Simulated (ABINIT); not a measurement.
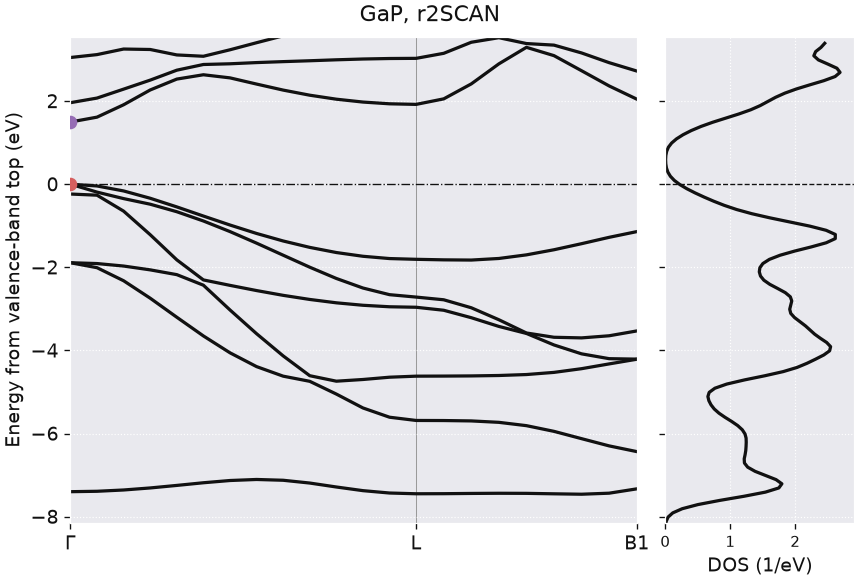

Describe the figure.

Band structure and density of states of GaP, space group R-3m (No. 166), 4 atoms in the primitive cell (a = 3.886 Å, c = 19.292 Å (hexagonal axes)). Level of theory: r2SCAN, JTH PAW PBE v2.0, no spin polarisation, no spin-orbit coupling, 7×7×7 k mesh, 653 eV cutoff; code ABINIT 10.8.3 (patched build). Energies are counted from the top of the valence band. The DOS curve is built from the levels of the k mesh with Gaussians 0.55 eV wide, which also blur the band edges; ripples of that width can come from the mesh.

The bands leave a gap. The gap along this path is 1.50 eV and direct: both edges lie at Γ. Points of the k mesh off the path narrow it to 1.21 eV. Two bands meet at the valence-band top at Γ: it is doubly degenerate (spin aside). The top valence band spans 1.8 eV and the lowest conduction band 1.8 eV. The direct gaps are 1.50 eV at Γ, 3.19 eV at B1 and 3.73 eV at L.

The PAW data sets were made with another functional. LDA, GGA and most meta-GGA functionals understate gaps. The usual form of GaP is zincblende. In reduced coordinates of the cell that was run, L is (0.5, 0, 0) and B1 is (0.5, 0.187, −0.187).

Timing: the r2SCAN band structure behind this (4 atoms in its input) took 21 min (wall time) on one thread of Arm Neoverse V1. Command: `abinit run.abi > log 2>&1`. The host was shared with other jobs, which can slow a run.
